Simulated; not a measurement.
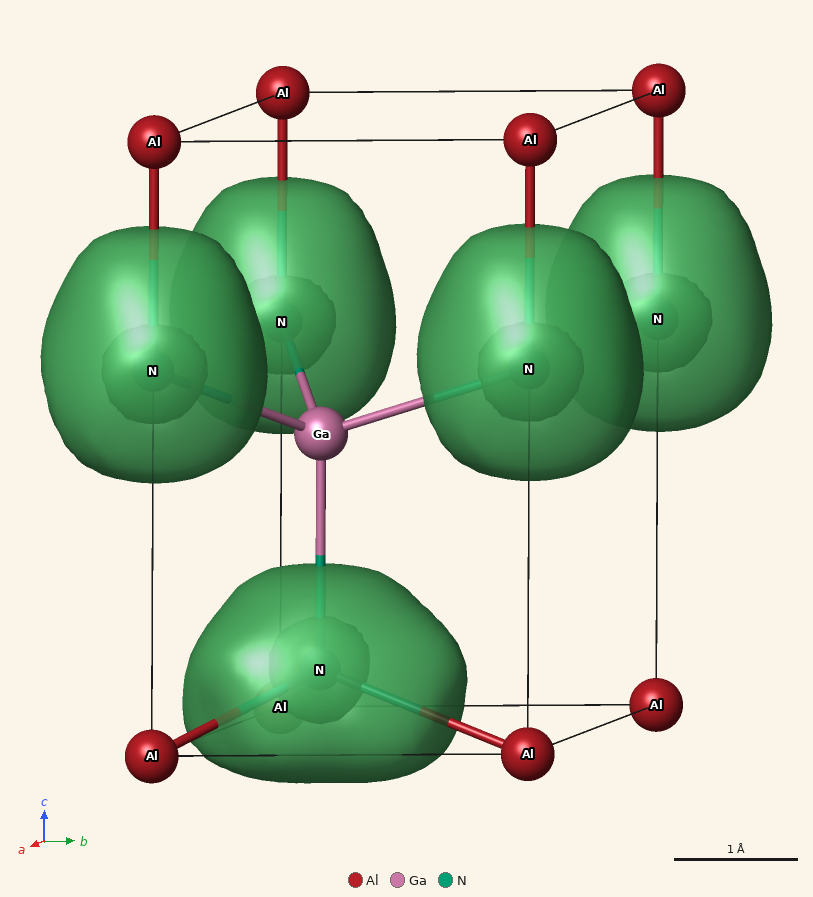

Figure. AlGaN2. Isosurface of the electron localisation function at 0.65 (green), seen slightly off an axis. Core shells and regions of very low density are left out. Sticks mark near contacts.

Space group P1; a structure from a database of computed crystals, not necessarily the ambient phase; changed on purpose from its base cell (strain +0.0250 x Voigt [0, 0, 0, 0, 1, 0], atoms carried along).

Method: DFT LDA, scalar-relativistic, plane waves, PAW.

Describe the localisation domains.

Answer. At this value the surface marks out two regions on N in which the atom's valence shell and bonds are merged, counted in one cell of 4 atoms. Regions shared between cells count once.

Values along some short contacts:
Al–N (1.88 Å): the ELF peaks at about 0.90 between the atoms (a polar covalent bond). Ga–N (1.90 Å): the ELF peaks at about 0.85 in the valence shell of N, 0.6 Å from its nucleus, and is about 0.50 at the midpoint.

Timing: the LDA single point behind this (4 atoms in its input) took 2 min (wall time) on one thread of AMD EPYC (Zen 3), with a peak memory of 0.6 GiB. The host was shared with other jobs. The program was a development build.
